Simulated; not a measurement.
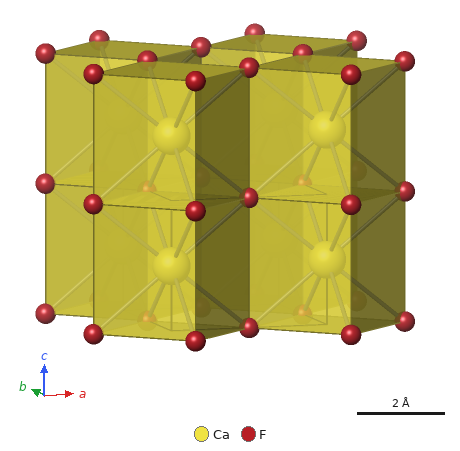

Reference structure: a symmetric starting cell of CaF2. Style: polyhedral. Shown: the cell of the calculation, repeated 1 × 1 × 2 with one cell outlined, slightly off an axis.

All numbers below come from DFT PBEsol, scalar-relativistic, plane waves, PAW. Settings: plane-wave cutoff 420 eV; k-point mesh 6 × 6 × 8; occupations gaussian; smearing width 0.02 eV; no spin polarisation.

The variant: The cell is strained by +7.4 % along a, +4.2 % along b, −3.2 % along c (volume +8.4 %), the atoms keeping their fractional coordinates. No relaxation follows. The starting cell wasn't computed here and needn't be at equilibrium, so pressure and forces aren't due to the change alone.

**What is the effect?**

The pressure is −7.8 GPa (not all of it need come from the change, since the unchanged cell can be under pressure at this level too). The principal stresses (compression positive) are 1.7 GPa along c, −11.2 GPa along b, −14.0 GPa along a. All forces vanish by symmetry. Among the bonded contacts that change: Ca–F 2.408 → 2.441 to 2.490 Å. The space group (tolerance 0.01 Å) goes from P4/mmm (No. 123) to Pmmm (No. 47).

The changed structure in the same view:

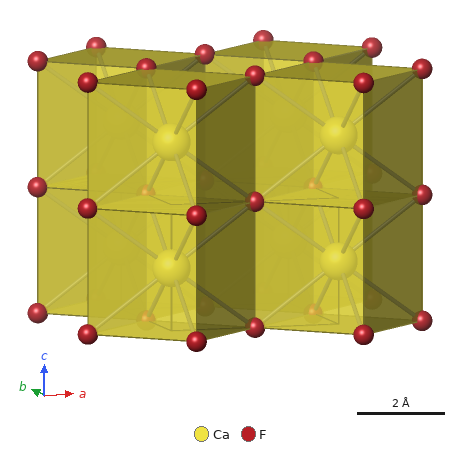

The PBEsol single point behind this (3 atoms in its input) needed 6.7 s on one thread (processor not recorded). Command: `dft run input.yaml --threads 1 --pin off --max-ram 1331MiB --backend cpu --events-out ev --progress --plain --runs-dir out`. The program was a development build.
